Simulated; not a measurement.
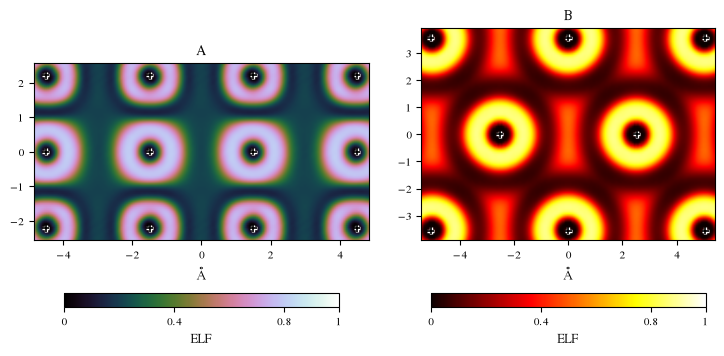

The ELF of 2 systems, each on a plane through atoms (crosses mark nuclei in the plane).

Method: Kohn-Sham DFT of a periodic cell, PBE, built-in PAW.

System 1: Ba, the (011) plane of the conventional cell. Space group I4/mmm.

System 2: TaN, the (100) plane of the conventional cell. Space group I4/mmm; a cell that goes back to a database of computed crystals (as listed there, or changed since), not necessarily the ambient phase; computed pressure about 32 GPa in this cell.

```xyz
4
Lattice="2.1229 -2.1229 0.0000 2.1229 2.1229 0.0000 0.0000 0.0000 4.4226" Properties=species:S:1:pos:R:3 pbc="T T T"
Ta    2.1229    0.0000    0.0000
Ta    0.0000    0.0000    2.2113
N     0.0000    0.0000    0.0000
N     2.1229    0.0000    2.2113
```

**Match each panel to its system.**

Panel A is system 2, TaN: the plane holds Ta and N. Ta–Ta (3.00 Å): the ELF is about 0.20 at the midpoint; no localised pair shows between them. Panel B is system 1, Ba: the plane holds Ba. Ba–Ba (4.37 Å): the ELF is about 0.10 at the midpoint; no localised pair shows between them.

Wall time of the runs: PBE single point, 0.77 s; PBE band structure (2 atoms), 1.6 s. They ran on 2 threads of Arm Neoverse V2. The times give a sense of scale, and aren't a controlled comparison. The hosts were shared with other jobs. The program was a development build.
